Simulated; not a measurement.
Given this structure:

```cif
data_structure
_symmetry_space_group_name_H-M 'P 1'
_symmetry_Int_Tables_number 1
_cell_length_a 5.0830
_cell_length_b 5.0832
_cell_length_c 7.1010
_cell_angle_alpha 90.000
_cell_angle_beta 90.000
_cell_angle_gamma 90.000
_cell_volume 183.47
loop_
_atom_site_label
_atom_site_type_symbol
_atom_site_fract_x
_atom_site_fract_y
_atom_site_fract_z
_atom_site_occupancy
Si1 Si 0.29396 0.29396 0.00000 1
Si2 Si 0.20604 0.79396 0.25000 1
Si3 Si 0.70603 0.70630 0.50001 1
Si4 Si 0.79396 0.20630 0.75000 1
O1 O 0.24182 0.09353 0.17428 1
O2 O 0.40633 0.74063 0.42418 1
O3 O 0.75816 0.90672 0.67430 1
O4 O 0.59368 0.25964 0.92419 1
O5 O 0.74182 0.40672 0.57571 1
O6 O 0.90633 0.75964 0.32582 1
O7 O 0.25816 0.59353 0.07571 1
O8 O 0.09368 0.24063 0.82580 1
```

**Work out the structure from the coordinates.**

It has the composition SiO2. Within 0.01 Å the space group is P4_12_12 (No. 92), primitive tetragonal. In the cell are 4 Si, 8 O, which makes 4 formula units. The neighbours of Si are four O in a tetrahedral arrangement at 1.62 Å. O bonds to two Si in a bent arrangement at 1.62 Å. The bonds build a three-dimensional framework.

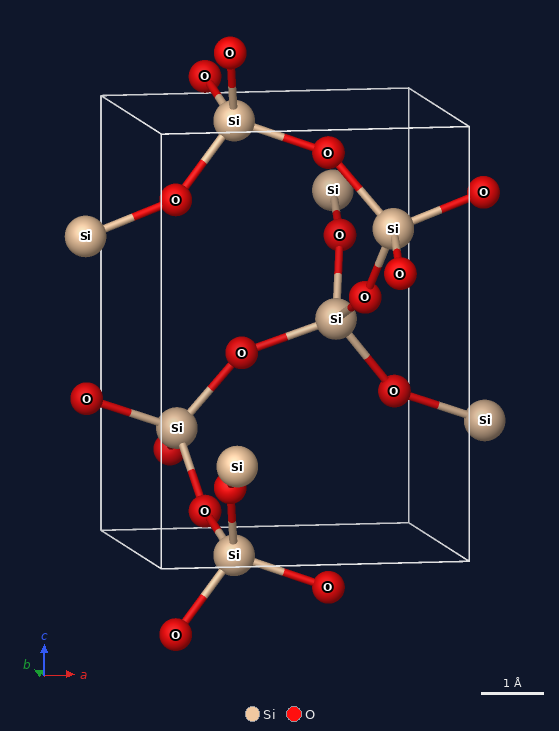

An orthographic ball-and-stick view of the structure, slightly off an axis. The unit cell is outlined; an atom on or near a face, edge or corner is repeated at each equivalent position. Periodic images bonded to atoms of the box are shown as well. Colours: silicon light orange, oxygen red.

It goes back to a structure as deposited in the Crystallography Open Database. What is shown is the relaxed result from DFT PBE, scalar-relativistic, plane waves, PAW.

The PBE cell relaxation behind this (12 atoms in its input) took 2 min of wall time on 2 threads of Arm Neoverse V2, with a peak memory of 0.51 GiB. Launch command: `dft run input.yaml --threads 2 --pin off --max-ram 5120MiB --backend cpu --events-out ev --progress --plain --runs-dir out`. The host was shared with other jobs. The program was a development build.
